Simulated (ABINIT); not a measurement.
## Geometry relaxation, with input and output: Ge (part 1 of 2)

System: Ge (Fd-3m, 2 atoms in the cell).
Method: Kohn-Sham DFT of a periodic cell, PBE, JTH PAW PBE v2.0, no spin polarisation (ABINIT 10.8.3).

The structure derives from an entry of the Crystallography Open Database.

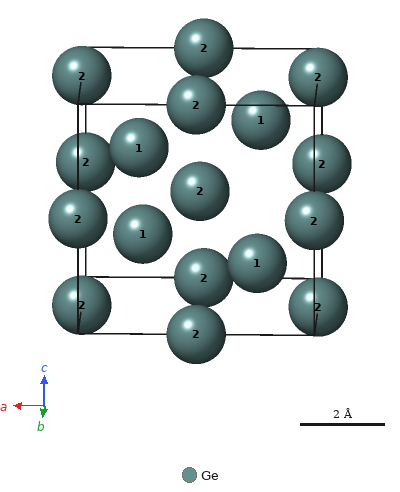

Fig. 1: The input geometry (spheres-only view of the cell 4 times as large as that of the calculation, set on its symmetry axes, seen at an oblique angle; atoms are numbered from 1 in the order of the input). An atom can appear more than once, as a periodic image.

### Results in brief

| quantity | value |
| --- | --- |
| outcome | converged |
| space group (tolerance 0.01 Å) | Fd-3m (227) |
| electrons treated | 28 |
| free energy | −5201.5459 eV |
| gap on the k-point mesh | 0.40 eV |
| pressure | 9.96 GPa |
| final volume | 42.24 Å³ |
| largest force (length of the vector) at the end | under 0.001 eV/Å |
| final cell | a = 3.909 Å, b = 3.909 Å, c = 3.909 Å, α = 60.00°, β = 60.00°, γ = 60.00° |
| hardware | 1 thread of Arm Neoverse V1, 24 GiB of memory available, shared host |
| wall time | 2.5 min |
| peak memory | 0.15 GiB |

The cell is under a pressure of 10.0 GPa at this level, so it is not at its volume of zero pressure.

### The input
```
pp_dirpath "./"
pseudos "Ge.GGA_PBE-JTH.xml"

acell 7.5601949712 7.5601949712 7.5601949712
rprim
     0.0000000000     0.7071067812     0.7071067812
     0.7071067812     0.0000000000     0.7071067812
     0.7071067812     0.7071067812     0.0000000000
ntypat 1
znucl 32
natom 2
typat 1 1
xcart
     4.2433650000     4.2433650000     4.2433650000
     2.8289100000     2.8289100000     2.8289100000 Angstrom
chkprim 0
chksymtnons 0
tolsym 1.0e-6

ecut 598.650497 eV
pawecutdg 44.0
pawxcdev 0
pawovlp -1

kptopt 1
ngkpt 8 8 8
nshiftk 1
shiftk 0.0 0.0 0.0

ixc 11

nband 18
occopt 3
tsmear 0.00183747

nstep 100
tolvrs 1.0e-9

iomode 3
prtwf 0
prtden 0
prteig 0
prtebands 0

ionmov 2
ntime 60
tolmxf 0.0002
optcell 2
dilatmx 1.08
ecutsm 0.5
strtarget 3*-3.398931e-04 3*0.0
```

Command:
```bash
abinit run.abi > log 2>&1
```

### Log
```
.Version 10.8.3 of ABINIT
 Symmetries : space group Fd -3 m (#227); Bravais cF (face-center cubic)
================================================================================
 Values of the parameters that define the memory need of the present run
     intxc =       0    ionmov =       2      iscf =      17    lmnmax =      18
     lnmax =       6     mgfft =      36  mpssoang =       3    mqgrid =    3001
     natom =       2  nloc_mem =       2    nspden =       1   nspinor =       1
    nsppol =       1      nsym =      48    n1xccc =       1    ntypat =       1
    occopt =       3   xclevel =       2
       mpw =        1924          nfft =       46656          nkpt =          29
 PAW method is used; the additional fine FFT grid is defined by:
   mgfftf=        50    nfftf =    125000
================================================================================
================================================================================

--------------------------------------------------------------------------------
------------- Echo of variables that govern the present computation ------------
--------------------------------------------------------------------------------
 -outvars: echo values of preprocessed input variables --------
            acell      7.5601949712E+00  7.5601949712E+00  7.5601949712E+00 Bohr
              amu      7.26100000E+01
          chkprim           0
      chksymtnons           0
          dilatmx      1.08000000E+00
             ecut      2.20000000E+01 Hartree
           ecutsm      5.00000000E-01 Hartree
           ionmov           2
              ixc          11
         kptrlatt        8    0    0      0    8    0      0    0    8
          kptrlen      6.04815598E+01
            natom           2
            nband          18
            ngfft          36      36      36
          ngfftdg          50      50      50
             nkpt          29
            nstep         100
             nsym          48
            ntime          60
           ntypat           1
           occopt           3
          optcell           2
        pawecutdg      4.40000000E+01 Hartree
          pawovlp     -1.0000000000E+00
         pawxcdev           0
           prtden           0
        prtebands           0
           prteig           0
            prtwf           0
            rprim      0.0000000000E+00  7.0710678120E-01  7.0710678120E-01
                       7.0710678120E-01  0.0000000000E+00  7.0710678120E-01
                       7.0710678120E-01  7.0710678120E-01  0.0000000000E+00
          spgroup         227
        strtarget     -3.39893100E-04 -3.39893100E-04 -3.39893100E-04
                       0.00000000E+00  0.00000000E+00  0.00000000E+00
           tolmxf      2.00000000E-04
           tolsym      1.00000000E-06
           tolvrs      1.00000000E-09
           tsmear      1.83747000E-03 Hartree
            typat      1  1
           useylm           1
           xangst      4.2433649995E+00  4.2433649995E+00  4.2433649995E+00
                       2.8289100005E+00  2.8289100005E+00  2.8289100005E+00
            xcart      8.0187977014E+00  8.0187977014E+00  8.0187977014E+00
                       5.3458651357E+00  5.3458651357E+00  5.3458651357E+00
             xred      7.5000000041E-01  7.5000000041E-01  7.5000000041E-01
                       5.0000000041E-01  5.0000000041E-01  5.0000000041E-01
            znucl       32.00000

================================================================================

 chkinp: Checking input parameters for consistency.

================================================================================
== DATASET  1 ==================================================================

--- !DatasetInfo
iteration_state: {dtset: 1, }
dimensions: {natom: 2, nkpt: 29, mband: 18, nsppol: 1, nspinor: 1, nspden: 1, mpw: 1924, }
cutoff_energies: {ecut:  22.0, pawecutdg:  44.0, }
electrons: {nelect:   2.80000000E+01, charge:   0.00000000E+00, occopt:   3.00000000E+00, tsmear:   1.83747000E-03, }
meta: {optdriver: 0, ionmov: 2, optcell: 2, iscf: 17, paral_kgb: 0, }
...

 Exchange-correlation functional for the present dataset will be:
  GGA: Perdew-Burke-Ernzerhof functional - ixc=11
  J.P.Perdew, K.Burke, M.Ernzerhof, PRL 77, 3865 (1996)

 Real(R)+Recip(G) space primitive vectors, cartesian coordinates (Bohr,Bohr^-1):
 R(1)=  0.0000000  5.3458651  5.3458651  G(1)= -0.0935302  0.0935302  0.0935302
 R(2)=  5.3458651  0.0000000  5.3458651  G(2)=  0.0935302 -0.0935302  0.0935302
 R(3)=  5.3458651  5.3458651  0.0000000  G(3)=  0.0935302  0.0935302 -0.0935302
 Unit cell volume ucvol=  3.0555120E+02 bohr^3
 Angles (23,13,12)=  6.00000000E+01  6.00000000E+01  6.00000000E+01 degrees

 Coarse grid specifications (used for wave-functions):

 getcut: wavevector=  0.0000  0.0000  0.0000  ngfft=  36  36  36
         ecut(hartree)=     25.661   => boxcut(ratio)=   2.08819

 Fine grid specifications (used for densities):

 getcut: wavevector=  0.0000  0.0000  0.0000  ngfft=  50  50  50
         ecut(hartree)=     51.322   => boxcut(ratio)=   2.05161

--- Pseudopotential description ------------------------------------------------
- pspini: atom type   1  psp file is ./Ge.GGA_PBE-JTH.xml
 Pseudopotential format is: paw10
 basis_size (lnmax)=  6 (lmn_size= 18), orbitals=   0   0   1   1   2   2
 Spheres core radius: rc_sph= 2.30476891
 Shapefunction is SIN type: shapef(r)=[sin(pi*r/rshp)/(pi*r/rshp)]**2
 Radius for shape functions =  1.99988291
 Compensation charge density is not taken into account in XC energy/potential

   1.13473484E+03                                ecore*ucvol(ha*bohr**3)
--------------------------------------------------------------------------------

================================================================================

=== [ionmov= 2] Broyden-Fletcher-Goldfarb-Shanno method (forces)
================================================================================

--- Iteration: ( 1/60) Internal Cycle: (1/1)
--------------------------------------------------------------------------------

---SELF-CONSISTENT-FIELD CONVERGENCE--------------------------------------------

--- !BeginCycle
iteration_state: {dtset: 1, itime: 1, icycle: 1, }
solver: {iscf: 17, nstep: 100, nline: 4, wfoptalg: 10, }
tolerances: {tolvrs: 1.00E-09, }
...

     iter   Etot(hartree)      deltaE(h)  residm     nres2
 ETOT  1  -190.19520422172    -1.902E+02 4.228E+00 3.308E+00
 ETOT  2  -191.16302973957    -9.678E-01 4.674E-01 1.640E+00
 ETOT  3  -191.15905874231     3.971E-03 1.693E-01 3.759E-01
 ETOT  4  -191.15798866142     1.070E-03 8.235E-02 5.419E-02
 ETOT  5  -191.15786106282     1.276E-04 2.198E-02 8.818E-03
 ETOT  6  -191.15792927973    -6.822E-05 2.014E-02 7.324E-04
 ETOT  7  -191.15793002197    -7.422E-07 2.751E-03 7.764E-05
 ETOT  8  -191.15792989255     1.294E-07 3.884E-03 6.039E-06
 ETOT  9  -191.15792990429    -1.174E-08 5.953E-04 1.446E-06
 ETOT 10  -191.15792989754     6.750E-09 6.111E-04 8.577E-09
 ETOT 11  -191.15792989818    -6.478E-10 1.397E-04 1.261E-08
 ETOT 12  -191.15792989816     1.913E-11 9.343E-05 1.797E-10

 At SCF step   12       nres2   =  1.80E-10 < tolvrs=  1.00E-09 =>converged.

 Cartesian components of stress tensor (hartree/bohr^3)
  sigma(1 1)= -1.29235484E-04  sigma(3 2)=  0.00000000E+00
  sigma(2 2)= -1.29235484E-04  sigma(3 1)=  0.00000000E+00
  sigma(3 3)= -1.29235484E-04  sigma(2 1)=  0.00000000E+00

--- !ResultsGS
iteration_state: {dtset: 1, itime: 1, icycle: 1, }
comment   : Summary of ground state results
lattice_vectors:
- [  0.0000000,   5.3458651,   5.3458651, ]
- [  5.3458651,   0.0000000,   5.3458651, ]
- [  5.3458651,   5.3458651,   0.0000000, ]
lattice_lengths: [   7.56019,    7.56019,    7.56019, ]
lattice_angles: [ 60.000,  60.000,  60.000, ] # degrees, (23, 13, 12)
lattice_volume:   3.0555120E+02
convergence: {deltae:  1.913E-11, res2:  1.797E-10, residm:  9.343E-05, diffor: null, }
etotal    :  -1.91157930E+02
entropy   :   0.00000000E+00
fermie    :   2.57669235E-01
cartesian_stress_tensor: # hartree/bohr^3
- [ -1.29235484E-04,   0.00000000E+00,   0.00000000E+00, ]
- [  0.00000000E+00,  -1.29235484E-04,   0.00000000E+00, ]
- [  0.00000000E+00,   0.00000000E+00,  -1.29235484E-04, ]
pressure_GPa:   3.8022E+00
xred      :
- [  7.5000E-01,   7.5000E-01,   7.5000E-01, Ge]
- [  5.0000E-01,   5.0000E-01,   5.0000E-01, Ge]
cartesian_forces: # hartree/bohr
- [  1.00737492E-28,  -1.13329678E-28,   6.29609324E-29, ]
- [ -1.00737492E-28,   1.13329678E-28,  -6.29609324E-29, ]
force_length_stats: {min:   1.64182025E-28, max:   1.64182025E-28, mean:   1.64182025E-28, }
...

 Integrated electronic density in atomic spheres:
 ------------------------------------------------
 Atom  Sphere_radius  Integrated_density
    1        2.30477         12.38654337
    2        2.30477         12.39564802

---OUTPUT-----------------------------------------------------------------------

 Cartesian coordinates (xcart) [bohr]
  8.01879770138464E+00  8.01879770138464E+00  8.01879770138464E+00
  5.34586513571982E+00  5.34586513571982E+00  5.34586513571982E+00
 Reduced coordinates (xred)
  7.50000000410612E-01  7.50000000410612E-01  7.50000000410612E-01
  5.00000000410613E-01  5.00000000410612E-01  5.00000000410613E-01
 Cartesian forces (fcart) [Ha/bohr]; max,rms= 1.13330E-28 9.47905E-29 (free atoms)
  1.00737491762522E-28 -1.13329678232838E-28  6.29609323515765E-29
 -1.00737491762522E-28  1.13329678232838E-28 -6.29609323515765E-29
 Gradient of E wrt nuclear positions in reduced coordinates (gred)
  2.69264522315439E-28 -8.75109697525176E-28  6.73161305788596E-29
 -2.69264522315439E-28  8.75109697525176E-28 -6.73161305788596E-29
 Scale of Primitive Cell (acell) [bohr]
  7.56019497120000E+00  7.56019497120000E+00  7.56019497120000E+00
 Real space primitive translations (rprimd) [bohr]
  0.00000000000000E+00  5.34586513132966E+00  5.34586513132966E+00
  5.34586513132966E+00  0.00000000000000E+00  5.34586513132966E+00
  5.34586513132966E+00  5.34586513132966E+00  0.00000000000000E+00
 Unitary Cell Volume (ucvol) [Bohr^3]=  3.05551197005670E+02
 Angles (23,13,12)= [degrees]
  6.00000000000000E+01  6.00000000000000E+01  6.00000000000000E+01
 Lengths [Bohr]
  7.56019497134383E+00  7.56019497134383E+00  7.56019497134383E+00
 Stress tensor in cartesian coordinates (strten) [Ha/bohr^3]
 -1.29235483972924E-04  0.00000000000000E+00  0.00000000000000E+00
  0.00000000000000E+00 -1.29235483972930E-04  0.00000000000000E+00
  0.00000000000000E+00  0.00000000000000E+00 -1.29235483972921E-04
 Total energy (etotal) [Ha]= -1.91157929898164E+02

--- Iteration: ( 2/60) Internal Cycle: (1/1)
--------------------------------------------------------------------------------

---SELF-CONSISTENT-FIELD CONVERGENCE--------------------------------------------

--- !BeginCycle
iteration_state: {dtset: 1, itime: 2, icycle: 1, }
solver: {iscf: 17, nstep: 100, nline: 4, wfoptalg: 10, }
tolerances: {tolvrs: 1.00E-09, }
...

     iter   Etot(hartree)      deltaE(h)  residm     nres2
 ETOT  1  -191.16526205785    -1.912E+02 1.841E+02 2.011E+00
 ETOT  2  -191.15806245228     7.200E-03 1.679E+00 1.663E-01
 ETOT  3  -191.15723424476     8.282E-04 2.816E-01 4.840E-02
 ETOT  4  -191.15701564032     2.186E-04 1.994E-01 6.701E-03
 ETOT  5  -191.15703362459    -1.798E-05 4.346E-02 1.103E-03
 ETOT  6  -191.15704314109    -9.517E-06 5.729E-04 8.497E-05
 ETOT  7  -191.15704392519    -7.841E-07 1.081E-03 5.535E-06
 ETOT  8  -191.15704398601    -6.082E-08 3.088E-06 8.036E-08
 ETOT  9  -191.15704398686    -8.510E-10 8.147E-07 8.619E-09
 ETOT 10  -191.15704398692    -5.895E-11 2.695E-07 2.344E-09
 ETOT 11  -191.15704398694    -1.805E-11 6.211E-08 8.300E-11

 At SCF step   11       nres2   =  8.30E-11 < tolvrs=  1.00E-09 =>converged.

 Cartesian components of stress tensor (hartree/bohr^3)
  sigma(1 1)= -1.79742167E-04  sigma(3 2)=  0.00000000E+00
  sigma(2 2)= -1.79742167E-04  sigma(3 1)=  0.00000000E+00
  sigma(3 3)= -1.79742167E-04  sigma(2 1)=  0.00000000E+00

--- !ResultsGS
iteration_state: {dtset: 1, itime: 2, icycle: 1, }
comment   : Summary of ground state results
lattice_vectors:
- [  0.0000000,   5.3120807,   5.3120807, ]
- [  5.3120807,   0.0000000,   5.3120807, ]
- [  5.3120807,   5.3120807,   0.0000000, ]
lattice_lengths: [   7.51242,    7.51242,    7.51242, ]
lattice_angles: [ 60.000,  60.000,  60.000, ] # degrees, (23, 13, 12)
lattice_volume:   2.9979473E+02
convergence: {deltae: -1.805E-11, res2:  8.300E-11, residm:  6.211E-08, diffor: null, }
etotal    :  -1.91157044E+02
entropy   :   0.00000000E+00
fermie    :   2.67916484E-01
cartesian_stress_tensor: # hartree/bohr^3
- [ -1.79742167E-04,   0.00000000E+00,   0.00000000E+00, ]
- [  0.00000000E+00,  -1.79742167E-04,   0.00000000E+00, ]
- [  0.00000000E+00,   0.00000000E+00,  -1.79742167E-04, ]
pressure_GPa:   5.2882E+00
xred      :
- [  7.5000E-01,   7.5000E-01,   7.5000E-01, Ge]
- [  5.0000E-01,   5.0000E-01,   5.0000E-01, Ge]
cartesian_forces: # hartree/bohr
- [  7.60336307E-29,  -7.60336307E-29,   7.60336307E-29, ]
- [ -7.60336307E-29,   7.60336307E-29,  -7.60336307E-29, ]
force_length_stats: {min:   1.31694111E-28, max:   1.31694111E-28, mean:   1.31694111E-28, }
...

 Integrated electronic density in atomic spheres:
 ------------------------------------------------
 Atom  Sphere_radius  Integrated_density
    1        2.30477         12.42375119
    2        2.30477         12.42118569

---OUTPUT-----------------------------------------------------------------------
```
